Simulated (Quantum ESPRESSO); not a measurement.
**Run report: TiAl, single-point calculation**

TiAl (2 atoms in the cell), computed with Kohn-Sham DFT of a periodic cell, PBE, JTH 2.0 PBE, no spin polarisation (Quantum ESPRESSO 7.5).

The structure derives from a Materials Project entry.

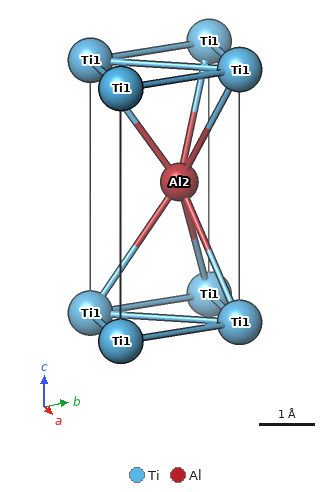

Fig. 1: The input geometry (ball-and-stick view of the cell of the calculation, seen slightly off an axis; atoms are numbered from 1 in the order of the input). An atom can appear more than once, as a periodic image.

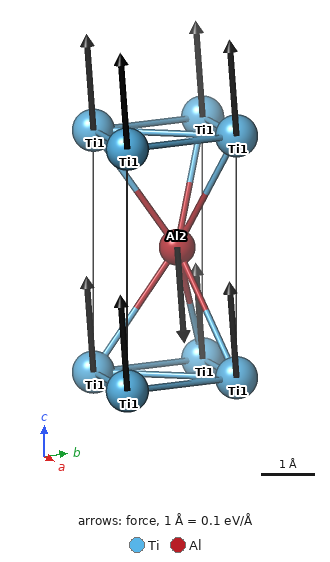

Fig. 2: Forces on the atoms as black arrows (ball-and-stick view of the cell of the calculation, seen slightly off an axis; atoms are numbered from 1 in the order of the input). The largest act on Ti1 (0.19 eV/Å); Al2 (0.19 eV/Å). The geometry is not a stationary point of this energy.

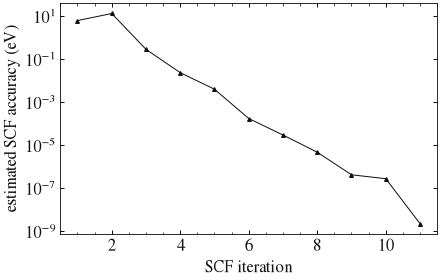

Fig. 3: Convergence of the self-consistent field: estimated SCF accuracy against the iteration. The field takes 11 iterations in all.

These pictures come from the run below.

Input file:
```
&CONTROL
  calculation = 'scf'
  prefix = 'pwscf'
  outdir = './tmp'
  pseudo_dir = './pseudo'
  tprnfor = .true.
  tstress = .true.
  disk_io = 'nowf'
/
&SYSTEM
  ibrav = 0
  nat = 2
  ntyp = 2
  ecutwfc = 32
  ecutrho = 256
  nbnd = 13
  occupations = 'smearing'
  smearing = 'fd'
  degauss = 0.00999582
/
&ELECTRONS
  conv_thr = 4d-10
  electron_maxstep = 120
  mixing_beta = 0.5
/
ATOMIC_SPECIES
Ti    47.8670 Ti.GGA_PBE-JTH.UPF
Al    26.9815 Al.GGA_PBE-JTH.UPF
CELL_PARAMETERS angstrom
   2.8672622327    0.0000000000    0.0000000000
  -1.4336311163    2.4831219328    0.0000000000
   0.0000000000    0.0000000000    4.6780830000
ATOMIC_POSITIONS crystal
Ti     0.0027400000    0.0025360000   -0.0028830000
Al     0.3339870000    0.6666540000    0.5028600000
K_POINTS automatic
11 11 6 0 0 0
```

Launched with:
```bash
OMP_NUM_THREADS=1 pw.x -in pw.in > pw.out
```

What the program printed:
```
This program is part of the open-source Quantum ESPRESSO suite
     for quantum simulation of materials; please cite
         "P. Giannozzi et al., J. Phys.:Condens. Matter 21 395502 (2009);
         "P. Giannozzi et al., J. Phys.:Condens. Matter 29 465901 (2017);
         "P. Giannozzi et al., J. Chem. Phys. 152 154105 (2020);
          URL
     in publications or presentations arising from this work. More details at

     file Ti.GGA_PBE-JTH.UPF: wavefunction(s)  4S 3P 0P 3D 0D renormalized
     file Al.GGA_PBE-JTH.UPF: wavefunction(s)  3S 0S 3P 0P renormalized

     G-vector sticks info
     --------------------
     sticks:   dense  smooth     PW     G-vecs:    dense   smooth      PW
     Sum         511     253     85                15483     5515    1039

     Using Slab Decomposition

     bravais-lattice index     =            0
     lattice parameter (alat)  =       5.4183  a.u.
     unit-cell volume          =     224.7657 (a.u.)^3
     number of atoms/cell      =            2
     number of atomic types    =            2
     number of electrons       =        15.00
     number of Kohn-Sham states=           13
     kinetic-energy cutoff     =      32.0000  Ry
     charge density cutoff     =     256.0000  Ry
     scf convergence threshold =      4.0E-10
     mixing beta               =       0.5000
     number of iterations used =            8  plain     mixing
     Exchange-correlation= SLA PW PBX PBC
                           (   1   4   3   4   0   0   0)

     celldm(1)=   5.418340  celldm(2)=   0.000000  celldm(3)=   0.000000
     celldm(4)=   0.000000  celldm(5)=   0.000000  celldm(6)=   0.000000

     crystal axes: (cart. coord. in units of alat)
               a(1) = (   1.000000   0.000000   0.000000 )
               a(2) = (  -0.500000   0.866025   0.000000 )
               a(3) = (   0.000000   0.000000   1.631550 )

     reciprocal axes: (cart. coord. in units 2 pi/alat)
               b(1) = (  1.000000  0.577350 -0.000000 )
               b(2) = (  0.000000  1.154701  0.000000 )
               b(3) = (  0.000000 -0.000000  0.612914 )

     PseudoPot. # 1 for Ti read from file:
     Ti.GGA_PBE-JTH.UPF
     Pseudo is Projector augmented-wave + core cor, Zval = 12.0
     Generated using ATOMPAW code
     Shape of augmentation charge: BESSEL
     Using radial grid of 1024 points,  6 beta functions with:
                l(1) =   0
                l(2) =   0
                l(3) =   1
                l(4) =   1
                l(5) =   2
                l(6) =   2
     Q(r) pseudized with 0 coefficients

     PseudoPot. # 2 for Al read from file:
     Al.GGA_PBE-JTH.UPF
     Pseudo is Projector augmented-wave + core cor, Zval =  3.0
     Generated using ATOMPAW code
     Shape of augmentation charge: SINC**2
     Using radial grid of  982 points,  4 beta functions with:
                l(1) =   0
                l(2) =   0
                l(3) =   1
                l(4) =   1
     Q(r) pseudized with 0 coefficients

     atomic species   valence    mass     pseudopotential
     Ti               12.00    47.86700     Ti( 1.00)
     Al                3.00    26.98150     Al( 1.00)

     No symmetry found

   Cartesian axes

     site n.     atom                  positions (alat units)
         1        Ti     tau(   1) = (   0.0014720   0.0021962  -0.0047038  )
         2        Al     tau(   2) = (   0.0006600   0.5773393   0.8204415  )

     number of k points=   364  Fermi-Dirac smearing, width (Ry)=  0.0100

     Number of k-points >= 100: set verbosity='high' to print them.

     Dense  grid:    15483 G-vectors     FFT dimensions: (  27,  27,  45)

     Smooth grid:     5515 G-vectors     FFT dimensions: (  20,  20,  32)

     Check: negative core charge=   -0.000013

     Initial potential from superposition of free atoms

     starting charge      14.9938, renormalised to      15.0000

     negative rho (up, down):  4.833E-04 0.000E+00
     Starting wfcs are   26 randomized atomic wfcs

     Self-consistent Calculation

     iteration #  1     ecut=    32.00 Ry     beta= 0.50
     Davidson diagonalization with overlap
     ethr =  1.00E-02,  avg # of iterations =  3.2

     negative rho (up, down):  5.450E-04 0.000E+00

     total energy              =    -223.11505788 Ry
     estimated scf accuracy    <       0.44631919 Ry

     iteration #  2     ecut=    32.00 Ry     beta= 0.50
     Davidson diagonalization with overlap
     ethr =  2.98E-03,  avg # of iterations =  3.6

     negative rho (up, down):  5.440E-04 0.000E+00

     total energy              =    -223.13730883 Ry
     estimated scf accuracy    <       0.98153220 Ry

     iteration #  3     ecut=    32.00 Ry     beta= 0.50
     Davidson diagonalization with overlap
     ethr =  2.98E-03,  avg # of iterations =  1.9

     negative rho (up, down):  6.089E-04 0.000E+00

     total energy              =    -223.25502960 Ry
     estimated scf accuracy    <       0.02092565 Ry

     iteration #  4     ecut=    32.00 Ry     beta= 0.50
     Davidson diagonalization with overlap
     ethr =  1.40E-04,  avg # of iterations =  3.4

     negative rho (up, down):  6.529E-04 0.000E+00

     total energy              =    -223.24770547 Ry
     estimated scf accuracy    <       0.00172294 Ry

     iteration #  5     ecut=    32.00 Ry     beta= 0.50
     Davidson diagonalization with overlap
     c_bands:  1 eigenvalues not converged
     ethr =  1.15E-05,  avg # of iterations =  5.3

     negative rho (up, down):  6.190E-04 0.000E+00

     total energy              =    -223.24772742 Ry
     estimated scf accuracy    <       0.00028851 Ry

     iteration #  6     ecut=    32.00 Ry     beta= 0.50
     Davidson diagonalization with overlap
     ethr =  1.92E-06,  avg # of iterations =  3.5

     negative rho (up, down):  5.663E-04 0.000E+00

     total energy              =    -223.24779862 Ry
     estimated scf accuracy    <       0.00001262 Ry

     iteration #  7     ecut=    32.00 Ry     beta= 0.50
     Davidson diagonalization with overlap
     ethr =  8.41E-08,  avg # of iterations =  2.9

     negative rho (up, down):  5.510E-04 0.000E+00

     total energy              =    -223.24780254 Ry
     estimated scf accuracy    <       0.00000212 Ry

     iteration #  8     ecut=    32.00 Ry     beta= 0.50
     Davidson diagonalization with overlap
     ethr =  1.42E-08,  avg # of iterations =  2.7

     negative rho (up, down):  5.473E-04 0.000E+00

     total energy              =    -223.24780318 Ry
     estimated scf accuracy    <       0.00000034 Ry

     iteration #  9     ecut=    32.00 Ry     beta= 0.50
     Davidson diagonalization with overlap
     ethr =  2.24E-09,  avg # of iterations =  2.1

     negative rho (up, down):  5.444E-04 0.000E+00

     total energy              =    -223.24780321 Ry
     estimated scf accuracy    <       0.00000003 Ry

     iteration # 10     ecut=    32.00 Ry     beta= 0.50
     Davidson diagonalization with overlap
     ethr =  2.14E-10,  avg # of iterations =  3.4

     negative rho (up, down):  5.433E-04 0.000E+00

     total energy              =    -223.24780323 Ry
     estimated scf accuracy    <       0.00000002 Ry

     iteration # 11     ecut=    32.00 Ry     beta= 0.50
     Davidson diagonalization with overlap
     ethr =  1.07E-10,  avg # of iterations =  1.6

     negative rho (up, down):  5.430E-04 0.000E+00

     End of self-consistent calculation

     Number of k-points >= 100: set verbosity='high' to print the bands.

     the Fermi energy is    10.6066 ev

!    total energy              =    -223.24780323 Ry
     total all-electron energy =      -223.247803 Ry
     estimated scf accuracy    <          1.6E-10 Ry
     smearing contrib. (-TS)   =      -0.01000638 Ry
     internal energy E=F+TS    =    -223.23779685 Ry

     The total energy is F=E-TS. E is the sum of the following terms:
     one-electron contribution =     -62.07176610 Ry
     hartree contribution      =      35.08760783 Ry
     xc contribution           =     -17.83195947 Ry
     ewald contribution        =     -76.57964707 Ry
     one-center paw contrib.   =    -101.84203204 Ry

     convergence has been achieved in  11 iterations

     negative rho (up, down):  5.430E-04 0.000E+00

     Forces acting on atoms (cartesian axes, Ry/au):

     atom    1 type  1   force =    -0.00017945   -0.00050068    0.00725079
     atom    2 type  2   force =     0.00017945    0.00050068   -0.00725079

     Total force =     0.010282     Total SCF correction =     0.000006

     Computing stress (Cartesian axis) and pressure

     negative rho (up, down):  5.430E-04 0.000E+00
          total   stress  (Ry/bohr**3)                   (kbar)     P=        6.74
   0.00009484  -0.00000225  -0.00000013           13.95       -0.33       -0.02
  -0.00000225   0.00010696  -0.00000044           -0.33       15.73       -0.07
  -0.00000013  -0.00000044  -0.00006431           -0.02       -0.07       -9.46

=------------------------------------------------------------------------------=
   JOB DONE.
=------------------------------------------------------------------------------=
```

Results in brief:

- outcome: converged
- space group (tolerance 0.01 Å): Cm (8)
- electrons treated: 15
- free energy: −3037.4411 eV
- Fermi energy: 10.607 eV
- gap on the k-point mesh: none (metallic)
- pressure: 0.67 GPa
- largest force (length of the vector): 0.187 eV/Å
- hardware: 1 thread of Arm Neoverse V2, 24 GiB of memory available, shared host
- wall time: 32 s
- peak memory: 0.13 GiB

Remarks:

Notes on the run: negative rho.
